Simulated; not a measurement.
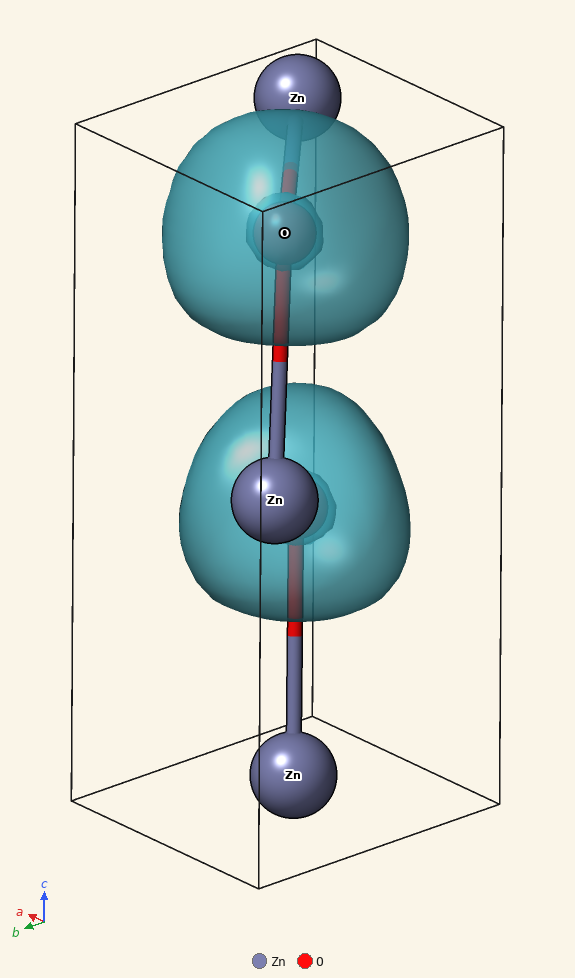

Figure. ZnO. Isosurface of the electron localisation function at 0.6 (cyan), seen at an oblique angle. Only the valence region is drawn (cores and ρ < 0.01 e/Å³ removed). Sticks mark near contacts.

Space group P1; changed on purpose from its base cell (all atoms moved at random (sigma 0.06 A a component), cell strained at random (sigma 0.01)); not relaxed (largest force 1.4 eV/Å).

The calculation used DFT r2SCAN, scalar-relativistic, plane waves, PAW.

In a PAW calculation such maps are meaningful between the atoms, not at the nuclei.

The calculation's input:

```
crystal:
  lattice:
    - [3.2080044775, 0.0093455451, 0.0057209127]
    - [-1.5959087592, 2.8036348566, 0.0167901861]
    - [0.0091618444, 0.0363382253, 5.2595231895]
  atoms:
    - { symbol: Zn, position: [0.3382500324, 0.6587593594, -8.8016e-06] }
    - { symbol: Zn, position: [0.6782778748, 0.3086147488, 0.4934529847] }
    - { symbol: O, position: [0.317004503, 0.6800530409, 0.38984965] }
    - { symbol: O, position: [0.6664675898, 0.3525728509, 0.8809061669] }
basis:
  ecutwfc: 500
kpoints:
  mp_grid: { grid: [12, 12, 6] }
hamiltonian:
  xc: r2scan
scf:
  occupations: { method: gaussian, width: 0.05 }
output:
  forces: true
  stress: true
  eigenvalues: true
  write_density: true
  write_potential: true
  elf: true
  volumetric_format: npy
```

Run with:

```sh
dft run input.yaml --threads 2 --pin off --max-ram 5120MiB --backend cpu --events-out ev --progress --plain --runs-dir out
```

Below, planes, directions and counts refer to the conventional cell (a = 3.21 Å, b = 3.23 Å, c = 5.26 Å, α = 90.59°, β = 90.20°, γ = 119.48°).

### Where are the electrons localised?

At this value the surface marks out two regions wrapped around O (the valence shell of each), counted in one cell of 4 atoms. Any copies at cell faces, edges or corners count once. Along the contacts the grid gives the following. Zn–O (1.86 Å): the ELF peaks at about 0.85 in the valence shell of O, 0.6 Å from its nucleus, and is about 0.30 at the midpoint; no shared electron pair shows on this line. Zn–O (1.98 Å): the ELF peaks at about 0.85 in the valence shell of O, 0.6 Å from its nucleus, and is about 0.25 at the midpoint; no localised pair shows between them.

### Does the calculation make it a metal, or give it a gap?

It is gapped, with a Kohn–Sham gap of 1.3 eV on the k-point mesh (the band edges may lie off the mesh, which would make the gap smaller).

Time and hardware: the r2SCAN single point behind this (4 atoms in its input) took 69 s of wall time on 2 threads of AMD EPYC 7R43 (Zen 3), with a peak memory of 0.9 GiB. The host was shared, so the time is rough. The program was a development build.
